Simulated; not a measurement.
# Co: 5 runs along one coordinate

System: Co (P-3m1, 2 atoms in the cell).
Method: DFT PBEsol, scalar-relativistic, plane waves, PAW, spin-polarised.

The 5 runs differ only in the geometry, by a strain of the cell at fixed fractional positions. Against run 3, the strain is εzz = η. The structure derives from a Materials Project entry.

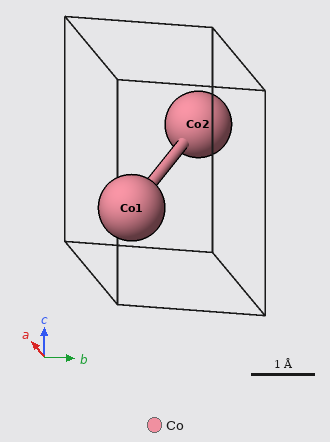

Figure 1. The structure of run 3 (ball-and-stick view of the cell of the calculation, seen at an oblique angle; atoms are numbered from 1 in the order of the input). An atom can appear more than once, as a periodic image.

## Input of run 3
```yaml
crystal:
  lattice:
    - [2.4127439276, 0.0, 0.0]
    - [-1.2063719638, 2.0894975341, 0.0]
    - [0.0, 0.0, 4.0632895034]
  atoms:
    - { symbol: Co, position: [0.6666666667, 0.3333333333, 0.259861], spin: 1.91 }
    - { symbol: Co, position: [0.3333333333, 0.6666666667, 0.740139], spin: 1.91 }
basis:
  ecutwfc: 420
kpoints:
  mp_grid: { grid: [24, 24, 12] }
hamiltonian:
  xc: pbesol
scf:
  occupations: { method: gaussian, width: 0.15 }
output:
  forces: true
  stress: true
  eigenvalues: true
  populations: true
magnetization:
  spin_polarized: true
```

Command:
```bash
dft run input.yaml --threads 1 --pin off --max-ram 2560MiB --backend cpu --events-out ev --progress --plain --runs-dir out
```

Run 4 differs from it as follows:
```diff
-    - [0.0, 0.0, 4.0632895034]
+    - [0.0, 0.0, 4.124238846]
```

## Results, with one run withheld

| run | strain parameter η (%) | free energy per atom, from the lowest run given (meV) | pressure (GPa) |
| --- | --- | --- | --- |
| 1 | −3.0000 | 6.60 | 12.93 |
| 2 | −1.5000 | 0.00 | 8.65 |
| 3 | 0.0000 | 0.59 | 4.84 |
| 4 | 1.5000 | ? | ? |
| 5 | 3.0000 | 20.20 | −1.56 |

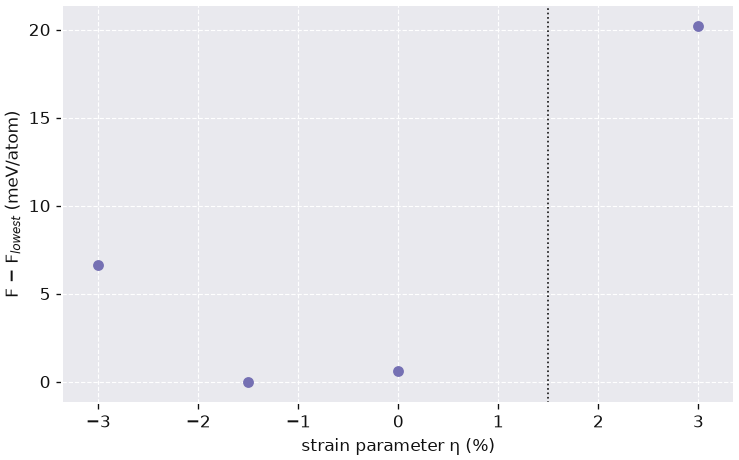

Figure 2. Free energy per atom of the runs given; the dotted line marks run 4.

What should run 4 give?

A quadratic polynomial in the coordinate, fitted to the 4 runs given, misses them by at most 0.23 meV per atom. With x = η + 0.3750, it reads F = −0.23602 + 1.2063 x + 1.4392 x² (meV per atom). At run 4 it gives 7.09 meV per atom, and the run itself gives 7.56. The fit has its minimum at η = −0.7941 %.

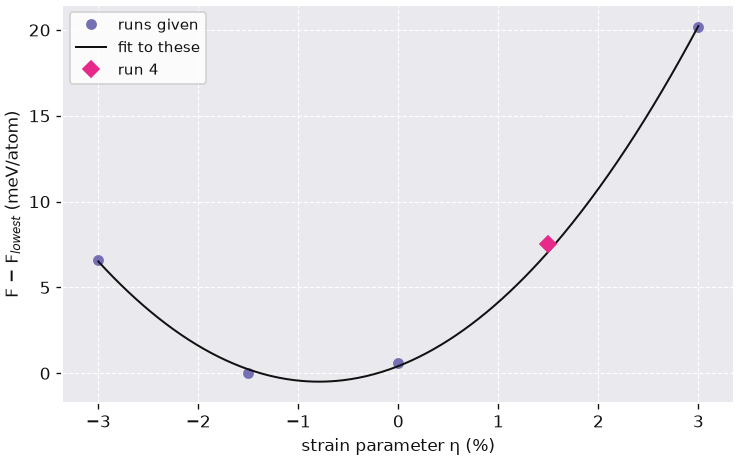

Figure 3. The fit and the withheld run.

## Output, shortened to warnings, some set-up lines, iterations and results (run 4)
```
Basis set: ecut = 420 eV, 379 PW (Γ), exchange–correlation on 36×36×60 points (8 copies of the dense FFT grid, shifted against one another)
Symmetry: 12 space group operations
k-points: 667 of 6912
Initial density: superposition of atomic densities (chi_scale 0.1, normalization cell)
[...]
SCF iter   1: F=—  HF=-10185.576710 eV  |F-HF|=—  |Δ(HF+E_count)|=         —  Δρ=9.62e-2 (↑7.43e-2 ↓9.62e-2)  dr2=3.37e0  dr2_m=5.77e-2  M=3.329 μB ∫|m|=3.445 μB  β_m=0.30  …
SCF iter   2: F=—  HF=-10184.454286 eV  |F-HF|=—  |Δ(HF+E_count)|=    1.12e0  Δρ=3.86e-2 (↑1.20e-2 ↓3.86e-2)  dr2=2.71e-1  dr2_m=7.88e-2  M=3.395 μB ∫|m|=3.553 μB  β_m=0.35  …
SCF iter   3: F=—  HF=-10185.031764 eV  |F-HF|=—  |Δ(HF+E_count)|=   5.77e-1  Δρ=1.95e-2 (↑1.95e-2 ↓8.52e-3)  dr2=2.17e-2  dr2_m=2.67e-2  M=3.345 μB ∫|m|=3.539 μB  β_m=0.49  …
SCF iter   4: F=—  HF=-10185.637498 eV  |F-HF|=—  |Δ(HF+E_count)|=   6.06e-1  Δρ=1.68e-2 (↑1.68e-2 ↓1.07e-2)  dr2=8.11e-2  dr2_m=4.45e-3  M=3.275 μB ∫|m|=3.500 μB  β_m=0.49  …
SCF iter   5: F=—  HF=-10185.825334 eV  |F-HF|=—  |Δ(HF+E_count)|=   1.88e-1  Δρ=1.18e-2 (↑1.18e-2 ↓9.57e-3)  dr2=5.32e-2  dr2_m=1.29e-3  M=3.238 μB ∫|m|=3.478 μB  β_m=0.63  …
SCF iter   6: F=—  HF=-10185.923766 eV  |F-HF|=—  |Δ(HF+E_count)|=   9.84e-2  Δρ=1.97e-3 (↑1.97e-3 ↓1.13e-3)  dr2=1.25e-3  dr2_m=1.16e-4  M=3.199 μB ∫|m|=3.455 μB  β_m=0.81  …
SCF iter   7: F=—  HF=-10185.930591 eV  |F-HF|=—  |Δ(HF+E_count)|=   6.83e-3  Δρ=2.62e-4 (↑1.61e-4 ↓2.62e-4)  dr2=1.54e-5  dr2_m=4.49e-6  M=3.188 μB ∫|m|=3.451 μB  β_m=0.91  …
SCF iter   8: F=—  HF=-10185.930695 eV  |F-HF|=—  |Δ(HF+E_count)|=   1.04e-4  Δρ=7.76e-5 (↑4.62e-5 ↓7.76e-5)  dr2=5.39e-7  dr2_m=6.23e-7  M=3.187 μB ∫|m|=3.450 μB  β_m=0.95  …
SCF iter   9: F=—  HF=-10185.930697 eV  |F-HF|=—  |Δ(HF+E_count)|=   1.62e-6  Δρ=1.65e-5 (↑7.71e-6 ↓1.65e-5)  dr2=4.43e-8  dr2_m=4.85e-9  M=3.186 μB ∫|m|=3.450 μB  β_m=0.91  …
SCF iter  10: F=-10185.930697 eV  HF=-10185.930697 eV  |F-HF|=2.44e-9  |Δ(HF+E_count)|=   8.41e-9  Δρ=3.62e-6 (↑1.69e-6 ↓3.62e-6)  dr2=2.95e-9  dr2_m=2.17e-10  M=3.186 μB …
SCF 1 converged in 10 iterations: F = -10185.930697 eV  dr2 = 2.95e-9
SCF converged after 10 iterations
Magnetization: 3.1863 μB (18.5931 up, 15.4069 down)
Absolute magnetization: 3.4511 μB (∫|ρ↑−ρ↓|, with the PAW one-centre terms)
Spin contamination: 0.0444 ħ² per cell (⟨S²⟩ above its minimum at these occupations)
Per-site moments (μB) at R_I (Å): [(1.6544315526038236, 0.9952568701282738), (1.6544315526038227, 0.9952568701282738)]
Free energy (F): -10185.930697 eV
Harris-Foulkes:  -10185.930697 eV  (|F-HF|=2.44e-9)
Internal energy: -10185.911268 eV  (E = F + TS)
E sigma→0 (E₀):  -10185.920982 eV
Entropy (-TS):   -0.019428 eV (-9.714 meV/atom)
Fermi energy:    19.534236 eV
--- Per-component energies (eV) ---
  E_band       = -459.793615
  E_kinetic    = 910.317864
  E_local      = -5559.946633  (includes V_loc(G=0)·N_el)
  E_nonlocal   = 911.212271
  E_hartree    = 2331.607316
  E_xc         = -316.471569
  E_vxc        = -410.320764  (∫ρ·V_xc dr)
  E_paw        = -2965.288369  (= ΣΔE_a)
  E_vpaw       = -974.265887  (= ΣTr[D̂ρ^β])
  E_aug_tail   = 0.000155  (compensation charges beyond the density's cutoff)
  E_ewald      = -5497.719142
  E_core_change = 0.376838  (= ΣΔE_core)
  E_smearing   = -0.019428  (= −TS)
  E_closure    = -0.000000  (closes the sum)
  Σ components = -10185.930697   (vs F -10185.930697, Δ=0.00e0)
--- Forces (eV/Å), atoms counted from 1 ---
  atom   1  Co    -0.00000000    -0.00000000    -0.47657800
  atom   2  Co     0.00000000     0.00000000     0.47657800
  max |Σ_I F_I| component: 4.63e-18 eV/Å
--- Stress (GPa, compression-positive) ---
        7.339934       0.000000      -0.000000
        0.000000       7.339934      -0.000000
       -0.000000      -0.000000     -10.342675
  P = ⅓ Tr σ = 1.4457 GPa (14.457 kbar)
--- Löwdin populations: 2 sites ---
  site symbol       q [e]    m [muB]
     0     Co     16.7802     1.6497
     1     Co     16.7802     1.6497
  spilling = 0.012927 (of n_electrons = 34.000000)
```

Time and hardware: 5 timed runs behind this (PBEsol single point; inputs of 2 atoms) took 26 to 28 s of wall time each (median 27 s), on one thread of Intel Xeon 6975P-C (Granite Rapids). The hosts were shared with other jobs. The program was a development build.
